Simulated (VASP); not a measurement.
```xyz
24
Lattice="6.4494 0.0000 0.0000 0.0000 5.3070 0.0000 0.0000 0.0000 5.2919" Properties=species:S:1:pos:R:3 pbc="T T T"
Li    0.0000    2.6535    2.6372
Li    0.0000    0.0000    5.2831
Li    3.2247    2.6535    2.6372
Li    3.2247    0.0000    5.2831
B     1.6123    1.2392    1.3279
B     1.6123    3.8927    3.9738
B     4.8370    4.0678    1.3279
B     4.8370    1.4143    3.9738
H     1.6123    1.4811    2.5120
H     1.6123    4.1346    5.1579
H     4.8370    3.8259    2.5120
H     4.8370    1.1724    5.1579
H     0.6231    1.7139    0.7858
H     0.6231    4.3674    3.4318
H     5.8263    3.5931    0.7858
H     5.8263    0.9396    3.4318
H     2.6016    1.7139    0.7858
H     2.6016    4.3674    3.4318
H     3.8478    3.5931    0.7858
H     3.8478    0.9396    3.4318
H     1.6123    0.0293    1.2978
H     1.6123    2.6828    3.9437
H     4.8370    5.2777    1.2978
H     4.8370    2.6242    3.9437
```

Space group Ama2; computed pressure about 3 GPa in this cell.

All numbers below come from Kohn-Sham DFT of a periodic cell, PBE, VASP PAW PBE potentials, recommended in VASP.

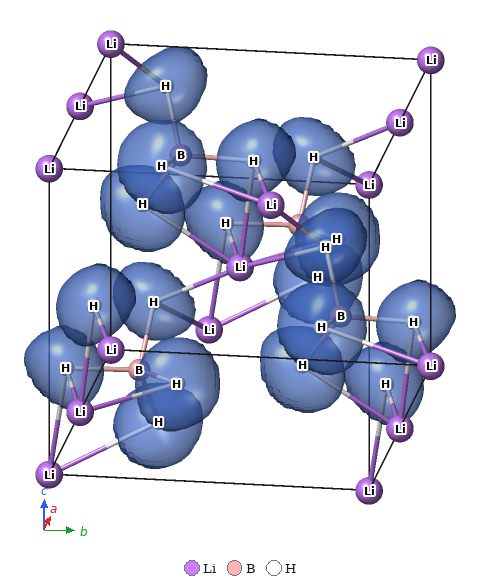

LiBH4. Isosurface of the ELF at 0.9 (blue), seen at an oblique angle. Core shells and regions of very low density are left out. Sticks mark near contacts.

### Describe the localisation domains.

The surface consists of 16 regions around hydrogen nuclei, counted in one cell of 24 atoms. Regions shared between cells count once. Profiles from the grid: B–H (1.21 Å): the ELF climbs to about 1 towards the hydrogen, as it does in any bond to H (a covalent bond by its length). Li–H (1.99 Å): the ELF climbs to about 1 towards the hydrogen.

### Does the calculation make it a metal, or give it a gap?

It is gapped, with a Kohn–Sham gap of 5.1 eV at the computed k-points (the band edges may lie off the mesh, which would make the gap smaller).

The PBE single point behind this (12 atoms in its input) took 66 s of wall time on one MPI rank of Intel Xeon Platinum 8259CL (Skylake/Cascade Lake). Command: `mpirun -np 1 vasp_std > vasp.out`. The host was shared with other jobs, which can slow a run.
